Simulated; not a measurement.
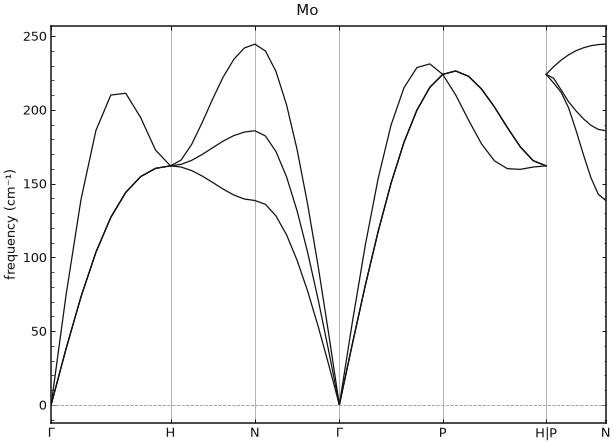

The plot gives the computed phonon dispersion along Γ–H–N–Γ–P–H|P–N for Mo, space group Im-3m (No. 229). Imaginary frequencies are drawn as negative.

Cell as given: a = 2.756 Å, b = 2.756 Å, c = 2.756 Å, α = 109.47°, β = 109.47°, γ = 109.47°; 1 atom.

Computed with an electronic-structure code: harmonic phonon frequencies at points of high symmetry, interpolated from the force constants of a q mesh with the long-range term in polar insulators, imaginary frequencies are negative; plane waves with PAW datasets, Γ-centred k mesh. Level: PBE, no spin polarisation.

wave cutoff 420 eV; k mesh 20×20×20; occupations Fermi–Dirac; smearing width 0.15 eV; volume relative to the relaxed cell 1.02; phonon method linear response; q mesh 2×2×2.

This calculation gives: highest frequency on the path 244.5 cm⁻¹ and lowest frequency at P 224.0 cm⁻¹.

Now the cell is compressed by 3.9 % in volume, to 15.48 Å³/atom. Predict the effect.

The highest frequency on the path rises from 244.5 to 268.8 cm⁻¹ (+10 %) and the lowest frequency at P rises from 224.0 to 241.3 cm⁻¹ (+7.7 %). The shift of the highest frequency on the path amounts to a Grüneisen parameter of 2.37.

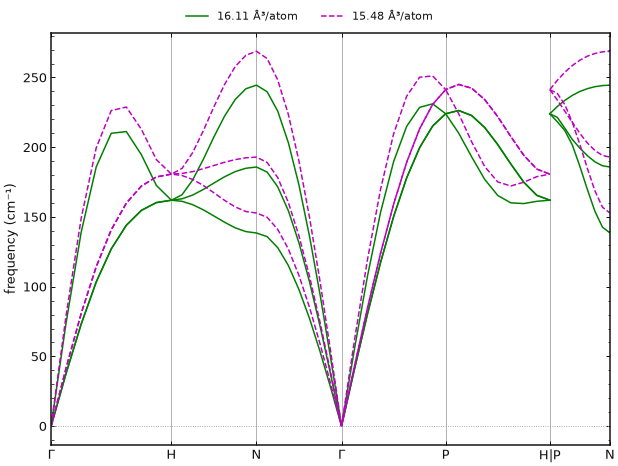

The two results together.

For 16.11 Å³/atom, limits of the calculation: levels loosely converged; metal sensitive to the k mesh.

For 15.48 Å³/atom, limits of the calculation: metal sensitive to the k mesh.

Timing: of two timed runs behind this (PBE phonon), the shorter took 54 s of wall time and the longer 56 s, on one thread of Intel Xeon Platinum 8488C (Sapphire Rapids). Launch command: `dft run input.yaml --threads 1 --pin off --max-ram 3072MiB --backend cpu --events-out ev --progress --plain --runs-dir out`. The hosts were shared, and the program was a development build.
